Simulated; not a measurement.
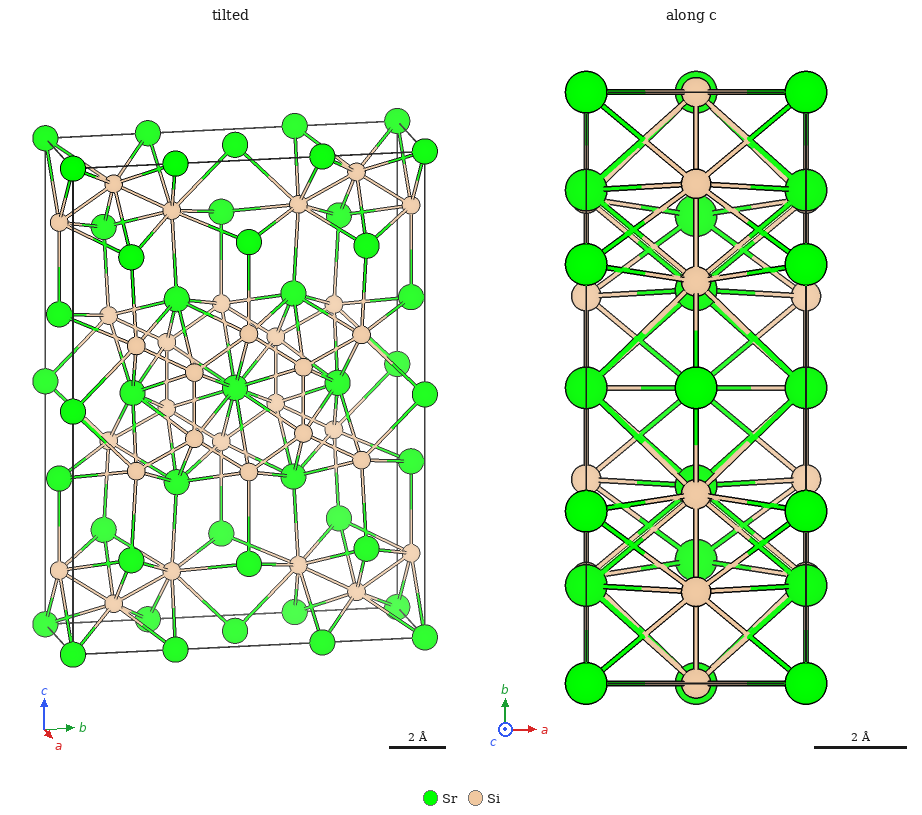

View slightly off an axis and along the c axis, drawn as a ball-and-stick model. The conventional unit cell is drawn as a box. Cell: a = 4.819 Å, b = 12.966 Å, c = 18.015 Å, α = 90.00°, β = 90.00°, γ = 90.00°.

Chemical formula SrSi. The structure has Immm (No. 71) symmetry and a body-centred orthorhombic lattice. Cell content: 20 Sr, 20 Si, that is 20 formula units. Si takes three kinds of site: 8l with eight Sr and one Si (about 3.3 to 3.4 Å to Sr, 2.4 Å to Si); 8l with six Sr and three Si (about 3.2 to 3.4 Å to Sr, 2.4 Å to Si); 4j with seven Sr and two Si (about 3.3 to 3.5 Å to Sr, 2.4 Å to Si). Neighbours within bonding distance: Sr 4 to 12 (mean 7.0). With all bonds counted the structure is a three-dimensional framework. Leaving out the bonds to Sr, what remains is separate Si10 groups.

Origin of the cell: a structure listed in the Materials Project. Earlier steps of the study may have refined or changed the cell and positions. It was run through an electronic-structure code as a DFT input.

Time and hardware: the PBE single point behind this (20 atoms in its input) took 4.6 min of wall time on 4 threads of Arm Neoverse N1. The command was `dft run input.yaml --threads 4 --pin off --max-ram 9216MiB --backend cpu --events-out ev --progress --plain --runs-dir out`. The host was shared, and the program was a development build.
